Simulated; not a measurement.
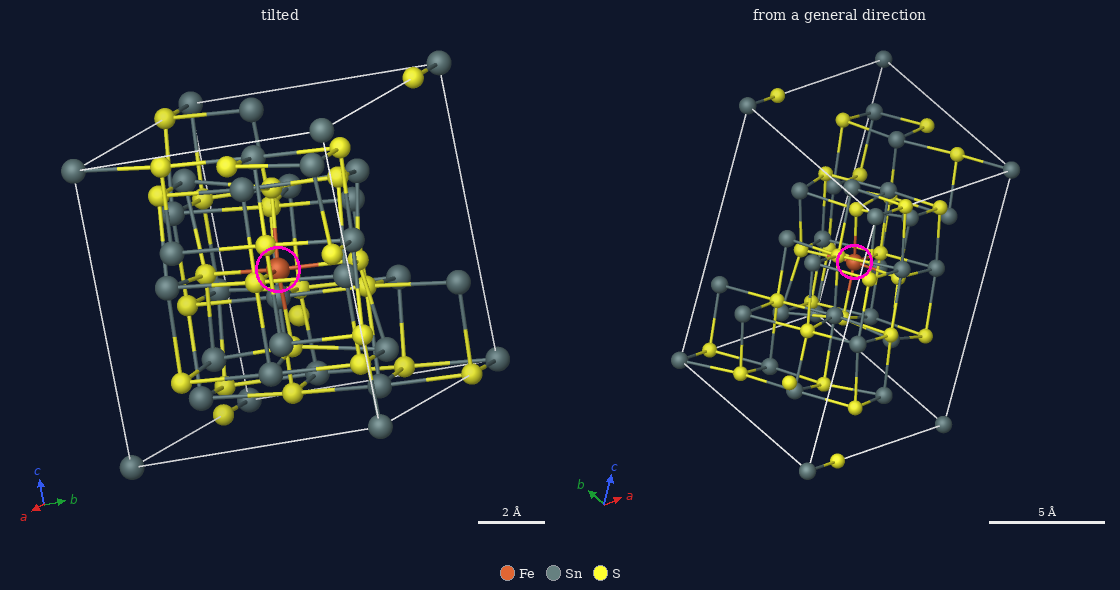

Structure drawing (ball-and-stick), viewed slightly off an axis and from a general direction. The lines enclose the supercell; boundary atoms appear with their images. The host is SnS, in a cell of 48 sites, and the cell is neutral. A ring marks the defect's site.

Q: Spot the defect.

A: Iron on a tin site (a substitutional impurity). It is bonded to five S in a distorted square pyramidal arrangement at about 2.3 to 2.5 Å.

Calculation details: DFT PBE, scalar-relativistic, plane waves, PAW; plane waves up to 420 eV, k-point mesh 2×2×2, Gaussian smearing of 0.02 eV, collinear spins.

Q: Is there a net spin in the supercell?

A: Yes, a net moment of 4.2 μB per cell in this solution.

The atoms were relaxed in the host's cell with the program, DFT PBE, scalar-relativistic, plane waves, PAW.

Cost: the PBE relaxation behind this (48 atoms in its input) took 5 min of wall time on 4 threads of Arm Neoverse V2, with a peak memory of 7.6 GiB. The machine was shared with other jobs. The program was a development build.
